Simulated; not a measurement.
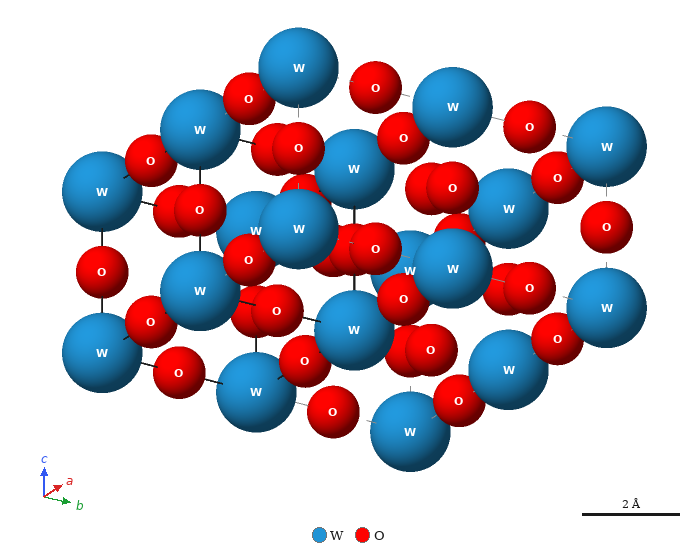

Structure drawing (spheres-only), viewed from a general direction. The conventional unit cell (solid box) is repeated to 2×2×1 cells.

WO3, space group P4/mmm (No. 123), a = 3.80 Å, b = 3.80 Å, c = 3.66 Å, α = 90.00°, β = 90.00°, γ = 90.00°.

Level of theory and settings: unnamed code, DFT, PBE, plane waves, PAW, 420 eV cutoff, a 6×6×6 mesh of k-points, Fermi-Dirac smearing of 0.02 eV, no spin polarisation.

What is the electronic character?

Answer. A semiconductor at this level, with a gap of 0.60 eV, indirect; the smallest direct gap is 1.67 eV.

Give the pressure and its sign.

Answer. The computed pressure is 16.8 GPa (compressed: it would expand). The stress isn't hydrostatic: its largest component is 34.7 GPa in size.

Starting structure: a structure listed in the Materials Project. The cell was then strained or its atoms displaced on purpose. An electronic-structure calculation with the program was run on it.

At this level of theory the cell isn't at rest (compressed, at 17 GPa), so its distances can differ from those at equilibrium, the more so the softer the solid.

Cost: a run of the PBE single point behind this (4 atoms in its input) took 1 s of wall time on 4 threads of Intel Xeon Platinum 8259CL (Skylake/Cascade Lake), with a peak memory of 0.41 GiB. The host was shared, so the time is rough. The program was a development build.
